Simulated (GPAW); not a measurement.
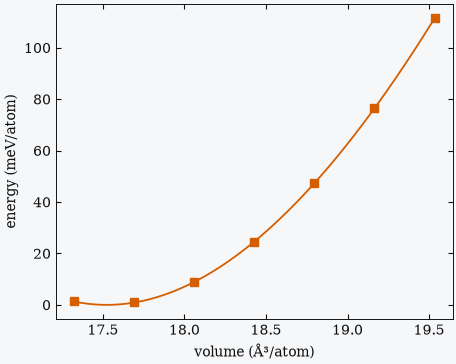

The figure shows the energy against volume.

Method: PAW DFT in plane waves, on a grid or in atomic orbitals, no spin polarisation; energies at scaled volumes of the given cell, shape and fractions fixed, counted from the fit's minimum, third-order Birch-Murnaghan fit (GPAW 26.7.0). Level: PBEsol.

> For which of these solids was it computed?
A. Pd, Im-3m (No. 229)
B. Sn, Im-3m (No. 229)
C. Nb, Im-3m (No. 229)

C, Nb: energy from 1 meV/atom to 111 meV/atom, V0 17.52 Å³/atom, B0 181 GPa. The others give: Sn, energy from 0.42 meV/atom to 46.11 meV/atom, V0 25.86 Å³/atom, B0 53.3 GPa; Pd, energy from 0 meV/atom to 105 meV/atom, V0 14.7 Å³/atom, B0 200 GPa.

Timing: 3 timed runs behind this (PBEsol equation of state) took 46 s to 1.7 min of wall time each, on one thread of various Arm Neoverse and Intel Xeon processors. The hosts were shared, so the times are rough.
